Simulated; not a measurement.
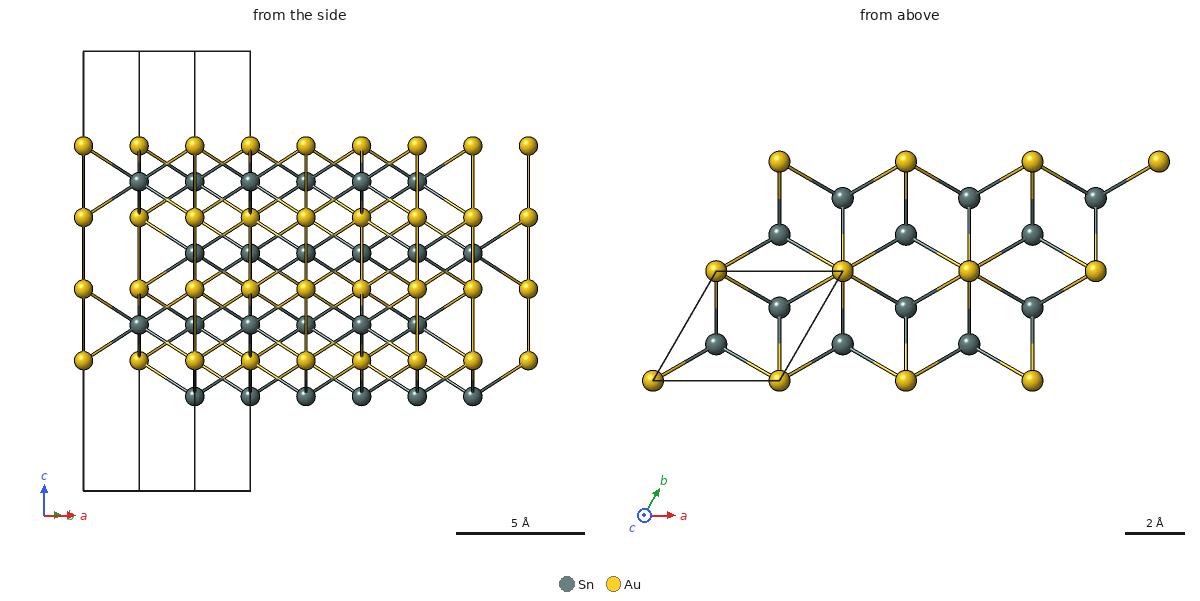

A ball-and-stick picture of a periodic slab, seen from the side and from above. The surface normal points up in side views; the box is the simulation cell. 3×2 cells are drawn in the plane, with atoms at the edges repeated.

The cell holds 4 Sn, 4 Au.

### With which atoms do the two faces end?

The top face ends in Au, the bottom face in Sn. The faces differ, so the slab can carry a dipole.

### Estimate the thickness.

About 10 Å from the lowest to the highest atom, with about 7 Å of vacuum to the next image.

### What is the order of the atomic planes, starting from the top?

Eight planes: Au / Sn / Au / Sn / Au / Sn / Au / Sn.

The cell started as a structure as deposited in the Crystallography Open Database. The crystal was then opened or pressed together across a cut. The program was used for an electronic-structure calculation on it.

At this level of theory the run's own cell isn't at rest (forces up to 0.7 eV/Å), so its distances can differ from those at equilibrium, the more so the softer the solid.

Run time: the r2SCAN single point behind this (8 atoms in its input) took 81 s of wall time on 2 threads of Intel Xeon 6975P-C (Granite Rapids), with a peak memory of 2.1 GiB. The host was shared, so the time is rough. The program was a development build.
